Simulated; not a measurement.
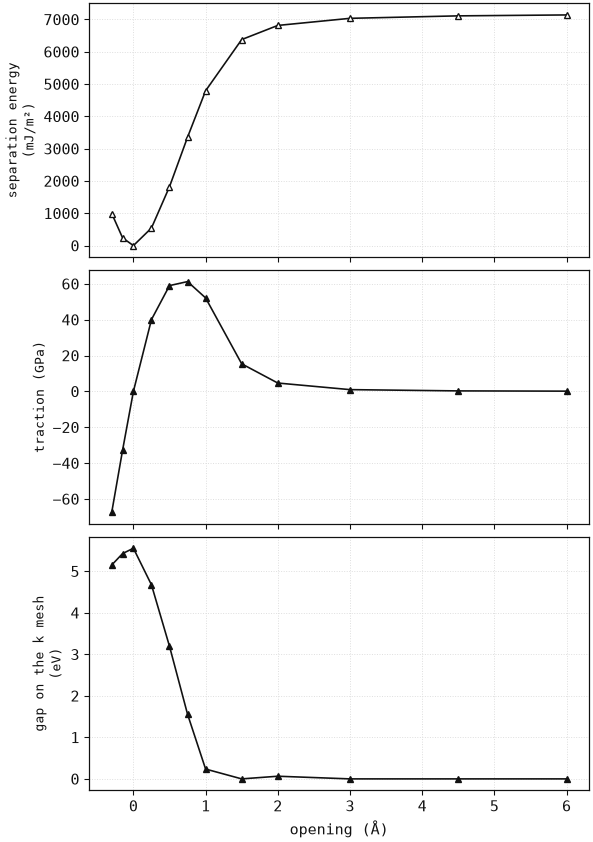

The picture above shows the separation energy, traction and gap on the k mesh against opening for SiO₂, space group P6_222 (No. 180).

The given structure:
```
CELL_PARAMETERS angstrom
-5.10490 0.00000 0.00000
-2.55245 -4.42097 0.00000
0.00000 0.00000 11.16937
ATOMIC_POSITIONS crystal
Si 0.50000 0.00000 0.87500
Si 0.50000 0.00000 0.37500
Si 0.00000 0.50000 0.04167
Si 0.00000 0.50000 0.54167
Si 0.50000 0.50000 0.20833
Si 0.50000 0.50000 0.70833
O 0.79204 0.79204 0.95833
O 0.79204 0.79204 0.45833
O 0.20796 0.58407 0.12500
O 0.20796 0.58407 0.62500
O 0.41593 0.79204 0.29167
O 0.41593 0.79204 0.79167
O 0.20796 0.20796 0.95833
O 0.20796 0.20796 0.45833
O 0.79204 0.41593 0.12500
O 0.79204 0.41593 0.62500
O 0.58407 0.20796 0.29167
O 0.58407 0.20796 0.79167
```

Method: rigid opening of a crystal across a plane by lengthening cell vector c along the normal, one cut a cell, unrelaxed, by plane-wave density functional theory with PAW datasets, free energies less that of the undisturbed cell; scalar-relativistic. Level: PBE, no spin polarisation.

- wave cutoff: 420 eV
- k mesh: 5×5×2
- occupations: Gaussian
- smearing width: 0.05 eV
- k shift: (0, 0, 0) (mesh steps)
- start: relaxed
- height of the cut: 0 (fraction of cell vector c)

Question: What work of separation does the curve reach?

Answer: The energy levels off at about 7140 mJ/m², the work of separating the two rigid halves, or 3570 mJ/m² for each new face on average.

Question: Is the starting structure at a minimum along this coordinate?

Answer: Yes: the energy rises on both sides of the starting structure, which is therefore a minimum along this path.

Keep in mind: gap closes along the scan on a mesh chosen for the insulator; odd k mesh can miss points on the zone edge.

The computed values:

```tsv
opening (Å)	separation energy (mJ/m²)	traction (GPa)	gap on the k mesh (eV)
-0.30	993.5	-67	5.151
-0.15	239.9	-33	5.426
0.00	0.0	0	5.555
0.25	544.1	40	4.674
0.50	1823.2	59	3.194
0.75	3355.0	61	1.557
1.00	4792.1	52	0.237
1.50	6377.3	15	0.000
2.00	6814.7	5	0.064
3.00	7034.6	1	0.000
4.50	7111.0	0	0.000
6.00	7139.5	0	0.000
```

Time and hardware: 12 of the runs behind this (PBE single point; inputs of 18 atoms) needed 4.9 to 45 s of wall time each (median 20 s), on 2 threads of Arm Neoverse V2. Launch command: `dft run input.yaml --threads 2 --pin off --max-ram 5120MiB --backend cpu --events-out ev --progress --plain --runs-dir out`. The hosts were shared with other jobs. The program was a development build.
